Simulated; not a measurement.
## Electronic structure of Ni (slab) in real space

```yaml
crystal:
  lattice:
    - [2.44882, 0.00000, 0.00000]
    - [0.00000, 3.46315, 0.00000]
    - [0.00000, 0.00000, 24.79527]
  atoms:
    - { symbol: Ni, position: [0.50000, 0.50000, 0.30633] }
    - { symbol: Ni, position: [0.00000, 0.00000, 0.35069] }
    - { symbol: Ni, position: [0.50000, 0.50000, 0.40151] }
    - { symbol: Ni, position: [0.00000, 0.00000, 0.45081] }
    - { symbol: Ni, position: [0.50000, 0.50000, 0.50000] }
    - { symbol: Ni, position: [0.00000, 0.00000, 0.54919] }
    - { symbol: Ni, position: [0.50000, 0.50000, 0.59849] }
    - { symbol: Ni, position: [0.00000, 0.00000, 0.64931] }
    - { symbol: Ni, position: [0.50000, 0.50000, 0.69367] }
```

Spin-polarised.

All numbers below come from an electronic-structure code, DFT PBEsol, scalar-relativistic, plane waves, PAW.

In a PAW calculation such maps are meaningful between the atoms, not at the nuclei.

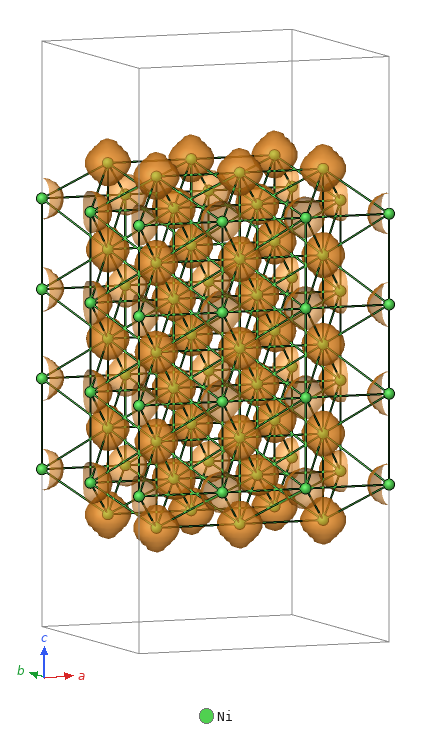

Figure 1. Isosurfaces of the magnetisation density (up minus down) at +0.2 (orange) and −0.2 e/Å³ (purple), seen slightly off an axis. Sticks mark near contacts.

Q: Which atoms carry the moments, and with what signs?

A: The largest spin moments sit on Ni: +0.7 μB (×9) in one cell of 9 atoms: parallel moments (a ferromagnetic arrangement) in this solution. The cell of the calculation (9 atoms) carries 5.9 μB of net spin moment. Only one sign reaches the isovalue.

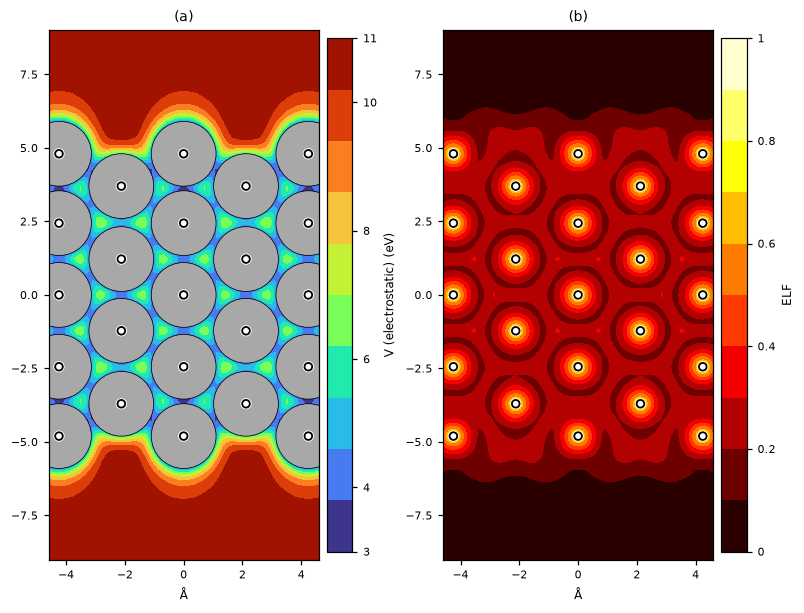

Figure 2. (a) electrostatic potential (local pseudopotential plus Hartree) felt by an electron; (b) ELF on the (11̄0) plane of the calculation cell, a cut from vacuum to vacuum. Circles mark the nuclei in the plane (Ni). Grey discs cover the atomic cores in the potential map.

Q: What do the fields say about this system?

A: The plane passes through Ni nuclei.
Ni–Ni (2.36 Å): the ELF is about 0.25 at the midpoint (no localised pair shows between them).
Ni–Ni (2.44 Å): the ELF is about 0.25 at the midpoint (no localised pair shows between them).
Ni–Ni (2.48 Å): the ELF is about 0.25 at the midpoint: no localised pair shows between them.
The features right at Ni lie inside the PAW spheres, where the map follows smoothed inner orbitals and isn't to be read closely.
Outside the cores the potential energy rises away from the atoms and is highest in the vacuum; its zero is arbitrary.

Q: Does the calculation make it a metal, or give it a gap?

A: It is gapless in this calculation (a metal or semimetal).

Timing: the PBEsol relaxation behind this (9 atoms in its input) took 17 min (wall time) on 2 threads of Arm Neoverse V2, with a peak memory of 1.5 GiB. The command was `dft run input.yaml --threads 2 --pin off --max-ram 5120MiB --backend cpu --events-out ev --progress --plain --runs-dir out`. The host was shared, and the program was a development build.
